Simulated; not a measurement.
System: ZnSe (interface cell).

```xyz
24
Lattice="4.0530 0.0000 0.0000 0.0000 9.9278 0.0000 0.0000 0.0000 15.0247" Properties=species:S:1:pos:R:3 pbc="T T T"
Zn    0.0000    9.9030   14.9565
Zn    0.0000    3.2144    4.7200
Se    2.0265    7.4161    3.5645
Zn    0.0000    6.5374    2.5518
Se    2.0265    0.7511    1.0275
Se    2.0265    4.0645    5.7199
Zn    2.0265    9.9105    3.5505
Zn    0.0000    7.5987    7.5867
Se    0.0000    0.7886    4.5510
Zn    2.0265    3.1947    1.2571
Zn    2.0265    6.4658    6.1858
Se    0.0000    4.1017    2.2055
Se    0.0000    0.0722    8.0528
Se    0.0000    3.3855   12.7451
Zn    2.0265    7.5271   11.2209
Se    0.0000    6.6484   10.2082
Zn    2.0265    0.9221    9.0525
Zn    2.0265    4.1615   13.8409
Se    2.0265    0.0348   11.5672
Se    0.0000    7.3682   14.9602
Zn    0.0000    0.9420   12.5155
Se    2.0265    3.3480    9.2217
Se    2.0265    6.6961   13.8371
Zn    0.0000    4.1540   10.2222
```

Level of theory: DFT PBE, scalar-relativistic, plane waves, PAW.

**What can the converged valence pseudo-density and electron localisation function tell about the bonding?**

Zn–Se (2.45 Å): the density is about 0.47 e/Å³ at the midpoint, with its minimum of 0.42 e/Å³ about 1.1 Å from Zn; the ELF is about 0.60 at the midpoint.
Zn–Se (2.49 Å): ρ at the midpoint is about 0.42 e/Å³; the ELF is about 0.60 at the midpoint.
Zn–Se (2.53 Å): ρ is about 0.4 e/Å³ halfway; the ELF is about 0.60 at the midpoint.
Zn–Se (2.64 Å): the density is about 0.32 e/Å³ at the midpoint; the ELF is about 0.50 at the midpoint.

**Does the calculation give a band gap?**

It has no gap at the Fermi level in this calculation.

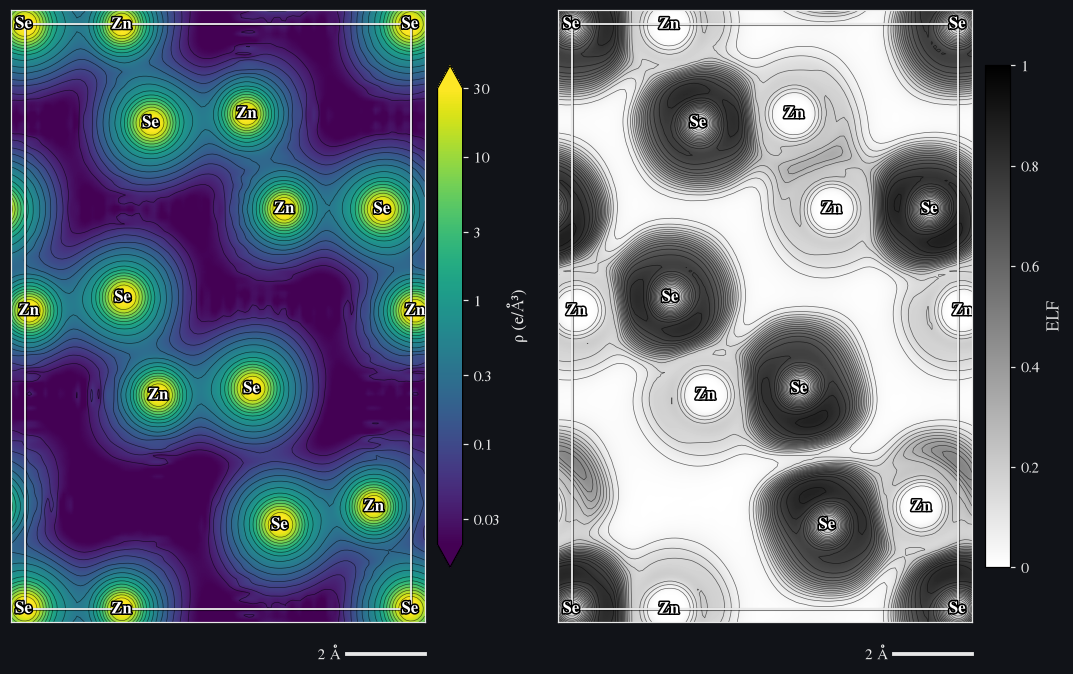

Computed valence pseudo-density and electron localisation function on the (100) plane of the calculation cell, in this order. 

Core electrons are frozen (PAW), and the valence fields are smoothed inside the atomic spheres.

Cost: a run of the PBE cell relaxation behind this (24 atoms in its input) took 6.6 min of wall time on 4 threads of AMD EPYC 9R45 (Zen 5), with a peak memory of 4.2 GiB. Launch command: `dft run input.yaml --threads 4 --pin off --max-ram 11264MiB --backend cpu --events-out ev --progress --plain --runs-dir out`. The host was shared with other jobs. The program was a development build.
